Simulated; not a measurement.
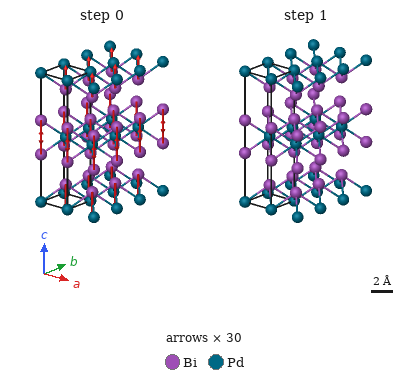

The structure of solid Bi2Pd (built on the Bi2Pd-type type) before (left) and after (right) a relaxation, at one scale. The red arrows give the displacements (the part carried along by the change of the cell is left out), 30 times their true length.

A ball-and-stick model of the conventional cell (2 times the calculation's cell), repeated 2 × 3 × 1 with one cell outlined, seen from a free direction. Lengths and directions refer to the drawn axes.

Case: volume × 1.040.

Level of theory: DFT PBE, spin-orbit coupling, plane waves, PAW. Settings: plane-wave cutoff 420 eV; k-point mesh 14 × 14 × 14; occupations gaussian; smearing width 0.05 eV; spin-orbit; cell relaxed at fixed volume; force threshold 0.01 eV/Å; at most 40 steps.

> Summarise the run.

The run was cut off at its time limit before it had confirmed the relaxation, so the last structure need not be the relaxed one. The largest moves relative to the cell, 0.085 Å, are those of Bi atoms. Pd stays in place. The drawn cell changes at constant volume: a = b 3.478 → 3.457 Å (−0.6 %), c 13.576 → 13.744 Å (+1.2 %). Some distances before and after: Bi–Pd 3.038 → 2.988 Å. The space group stays I4/mmm (No. 139). Over 1 geometry step the energy falls by 2.4 meV per atom. Largest force component: 0.22 eV/Å at the start, 0.17 eV/Å at the end. Pressure: −2.42 GPa at the start and −0.27 GPa at the end. The run took 2.3 min on 4 threads of Arm Neoverse V2 (shared host), peak memory 1.8 GiB.
